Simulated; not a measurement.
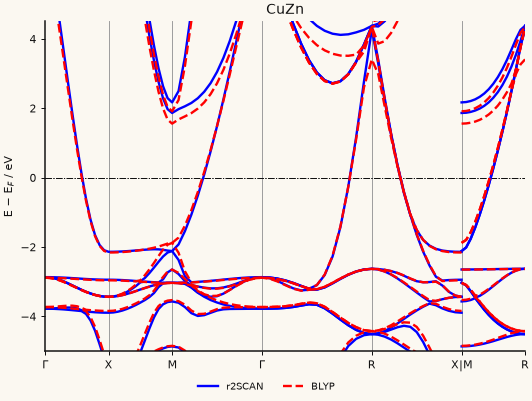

Band structures of CsCl-type CuZn, space group Pm-3m, 2 atoms in the cell (cubic a = 2.945 Å), by two methods on the same cell. Each is counted from its own Fermi level.

What changes from one method to the other?

Answer. Both give a metal. Levels within 1 eV of the Fermi level in either run differ by 0.08 eV on average and by 0.14 eV at most (between M and R).

Settings. r2SCAN: built-in PAW, no spin polarisation, no spin-orbit coupling, 5×5×5 k mesh, 500 eV cutoff, Fermi-Dirac smearing of 0.05 eV. BLYP: built-in PAW, no spin polarisation, no spin-orbit coupling, 5×5×5 k mesh, 420 eV cutoff, Fermi-Dirac smearing of 0.05 eV.

Bands are joined in order of energy. The cell is at 10 GPa in BLYP and −3 GPa in r2SCAN. The k mesh is coarse, so the values aren't converged. The PAW data sets were made with another functional.

Wall-clock times with 2 atoms in the input: BLYP band structure, 0.96 s; r2SCAN band structure, 1.9 s. They ran on 2 threads of Arm Neoverse V2. This isn't a like-for-like benchmark. The hosts were shared with other jobs. The program was a development build.
